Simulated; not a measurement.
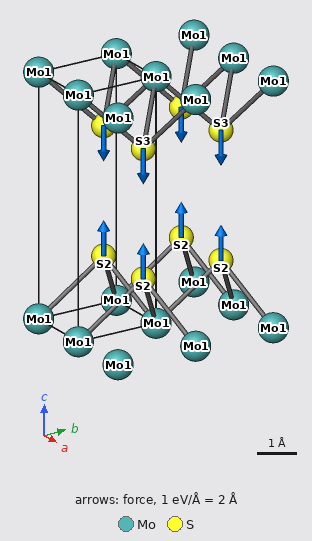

Starting geometry of a crystal of MoS₂ (set up in P-6m2) with the computed forces as blue arrows. Style: ball-and-stick. Shown: the cell of the calculation, repeated 2 × 2 × 1 with one cell outlined, slightly off an axis.

Case: relaxed at 3 GPa.

All numbers below come from DFT PBE+D3(BJ), scalar-relativistic, plane waves, PAW.

Input
```yaml
crystal:
  lattice:
    - [3.1199299429, 0.0, 0.0]
    - [-1.5599649714, 2.7019385886, 0.0]
    - [0.0, 0.0, 6.5850132585]
  atoms:
    - { symbol: Mo, position: [0.0, 0.0, 0.0] }
    - { symbol: S, position: [0.3333333333, 0.6666666667, 0.2356926075] }
    - { symbol: S, position: [0.3333333333, 0.6666666667, 0.7643073925] }
basis:
  ecutwfc: 420
kpoints:
  mp_grid: { grid: [12, 12, 4] }
hamiltonian:
  xc: pbe
  dispersion: d3bj
scf:
  occupations: { method: gaussian, width: 0.02 }
output:
  forces: true
  stress: true
  eigenvalues: true
  write_density: true
  write_potential: true
  elf: true
  volumetric_format: npy
relax:
  adjacent_minimum: "off"
  f_tol: 0.008
  max_steps: 50
  cell: { stress_tol: 0.08, p_target: 3.0 }
```

Run as
```bash
dft run input.yaml --threads 1 --pin off --max-ram 2560MiB --backend cpu --events-out ev --progress --plain --runs-dir out
```

What follows when this structure is relaxed?

Answer. It isn't relaxed: the largest force vector, on S atoms, is 0.48 eV/Å. The atoms end up moving mostly along the starting forces (cosine between the two patterns 1.00). The largest moves relative to the cell, 0.059 Å, are those of S2 and S3. S3 goes along −c. Mo stays in place. Cell: a = b unchanged at 3.120 Å, c 6.585 → 6.408 Å (−2.7 %). Volume −2.7 %. Some distances before and after: Mo1–S2 2.378 → 2.389 Å. The space group stays P-6m2 (No. 187). After 3 accepted moves (5 points after the start) the energy has risen by 5.3 meV per cell of the calculation. With the target pressure of 3 GPa, the enthalpy E + pV changes by −22.7 meV per cell of the calculation. The largest force component goes from 0.48 to 0.0033 eV/Å. Pressure: 4.25 GPa at the start and 3.02 GPa at the end. The line search rejected the trial step at point 1 of the run, counted from 0. The SCF was repeated once at an unchanged geometry on a basis and grid sized afresh for the cell, which shifted the energy by 0.2 meV per cell of the calculation at most.

The run behind this (3 atoms in its input) took 32 s of wall time on one thread of Arm Neoverse V2, with a peak memory of 0.37 GiB. The host was shared, so the time is rough. The program was a development build.
